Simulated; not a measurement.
Si31P (cell with a defect)

```
CELL_PARAMETERS angstrom
5.47009 -5.47009 5.47009
-5.47009 5.47009 5.47009
-5.47009 -5.47009 -5.47009
ATOMIC_POSITIONS crystal
P 0.25000 0.00000 0.50000
Si 0.49780 0.00000 0.24889
Si 0.75000 0.00000 0.00000
Si 0.99889 0.24780 0.50000
Si 0.25000 0.24780 0.24889
Si 0.99889 0.00000 0.74780
Si 0.75000 0.50000 0.50000
Si 0.50111 0.25111 0.99892
Si 0.74892 0.25111 0.75111
Si 0.00220 0.50108 0.25220
Si 0.49780 0.74889 0.50000
Si 0.25000 0.50000 0.00000
Si 0.75108 0.75220 0.25220
Si 0.50111 0.49892 0.75111
Si 0.00220 0.75220 0.00108
Si 0.25000 0.74889 0.74780
Si 0.25000 0.75022 0.99892
Si 0.49978 0.74870 0.74978
Si 0.74892 0.75022 0.50000
Si 0.00022 0.00000 0.99892
Si 0.25000 0.00000 0.74917
Si 0.00083 0.75083 0.25083
Si 0.75108 0.25130 0.00108
Si 0.49917 0.00000 0.50000
Si 0.74892 0.00000 0.25022
Si 0.99870 0.24978 0.74978
Si 0.50130 0.50108 0.00108
Si 0.25000 0.24917 0.50000
Si 0.75108 0.50108 0.75130
Si 0.49978 0.24978 0.24870
Si 0.00022 0.49892 0.50000
Si 0.25000 0.49892 0.25022
```

Spin-polarised.

The calculation used DFT PBE, scalar-relativistic, plane waves, PAW.

The density is the valence pseudo-density of a PAW calculation; it isn't the true density close to the nuclei.

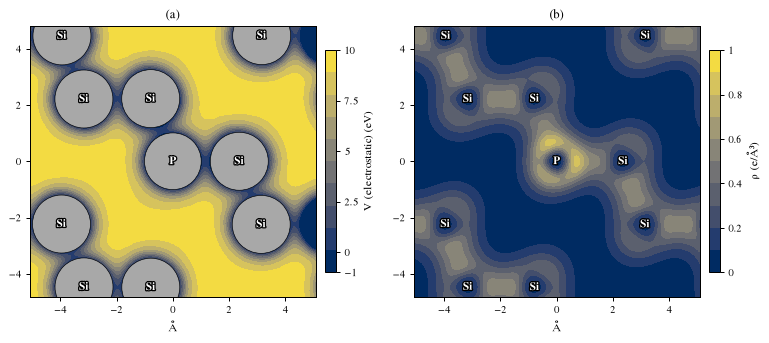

Figure 1. (a) electrostatic potential (local pseudopotential plus Hartree) felt by an electron; (b) valence pseudo-density on the (100) plane of the calculation cell. Grey discs cover the atomic cores in the potential map.

Question: What do the fields say about this system?

Answer: The plane passes through P and Si nuclei. Si–P (2.36 Å): ρ at the midpoint is about 0.58 e/Å³. Si–Si (2.37 Å): ρ at the midpoint is about 0.56 e/Å³. Between the atoms the lowest density in this plane is 0.02 e/Å³. Outside the cores the potential energy rises away from the atoms and is highest about 2.2 Å from the nearest atoms; its zero is arbitrary.

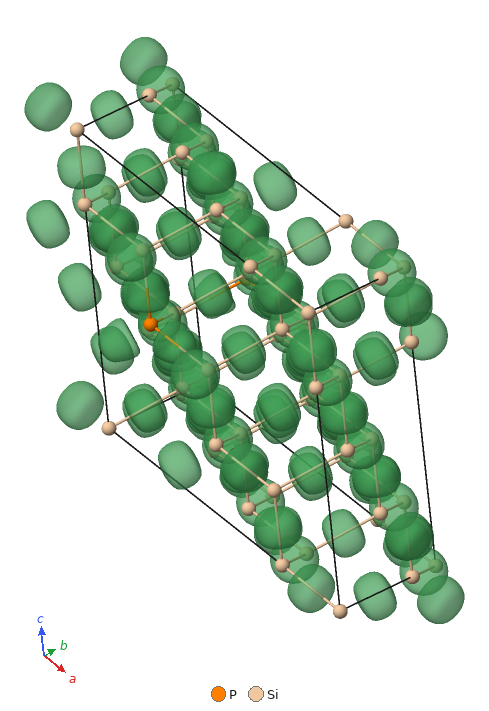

Figure 2. Isosurface of the electron localisation function at 0.8 (green), seen slightly off an axis. Only the valence region is drawn (cores and ρ < 0.01 e/Å³ removed). Sticks mark near contacts.

Question: Where are the electrons localised?

Answer: The ELF exceeds this value in four regions between bonded P–Si atoms and 60 regions between bonded Si–Si atoms, counted in one cell of 32 atoms. Regions shared between cells count once. Profiles from the grid: Si–P (2.36 Å): the ELF peaks at about 0.95 between the atoms. Si–Si (2.36 Å): the ELF peaks at about 0.95 between the atoms.

Question: Metal or insulator at this level of theory?

Answer: It has no gap at the Fermi level in this calculation.

The PBE relaxation behind this (32 atoms in its input) took 28 s of wall time on 8 threads of Arm Neoverse V1, with a peak memory of 1.5 GiB. Launch command: `dft run input.yaml --threads 8 --pin off --max-ram 16384MiB --backend cpu --events-out ev --progress --plain --runs-dir out`. The host was shared, and the program was a development build.
